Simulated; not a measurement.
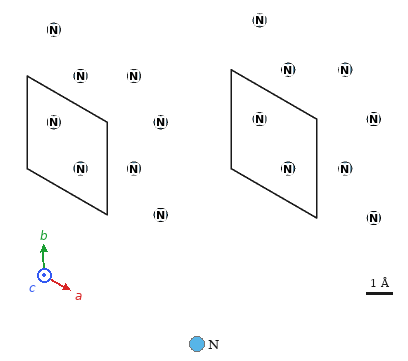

Two geometries of solid N (built on the database structure type), drawn at one scale. One is the start of a relaxation, the other its converged end. The picture is a ball-and-stick view of the cell of the calculation, repeated 2 × 2 × 1 with one cell outlined, seen along the c axis.

The calculation used an electronic-structure code, DFT, r2SCAN+rVV10, plane waves, PAW. Settings: plane-wave cutoff 500 eV; k-point mesh 12 × 12 × 4; occupations fermi dirac; smearing width 0.02 eV; no spin polarisation; cell and atoms relaxed; force threshold 0.005 eV/Å.

**Which of the two is the end point?**

The left one is the relaxed one. The largest moves relative to the cell, 0.020 Å, are those of N atoms. The volume changes by −9.7 %, with a = b 3.822 → 3.579 Å (−6.3 %), c 7.423 → 7.641 Å (+2.9 %). Some distances before and after: N–N 1.102 → 1.094 Å. The space group stays P6_3/mmc (No. 194). Over 9 accepted moves (13 points after the start) the energy falls by 20.6 meV per cell of the calculation. Largest force component: 1.2 eV/Å at the start, 0.002 eV/Å at the end. The pressure goes from −1.66 to 0.00 GPa. The line search rejected the trial steps at points 9, 10 of the run, counted from 0. The SCF was repeated twice at an unchanged geometry on a basis and grid sized afresh for the cell, which shifted the energy by 3.3 meV per cell of the calculation at most.

Timing: the r2SCAN+rVV10 relaxation behind this (4 atoms in its input) took 35 s (wall time) on 2 threads of AMD EPYC 9R45 (Zen 5), with a peak memory of 0.77 GiB. The command was `dft run input.yaml --threads 2 --pin off --max-ram 2211MiB --backend cpu --events-out ev --progress --plain --runs-dir out`. The host was shared, so the time is rough. The program was a development build.
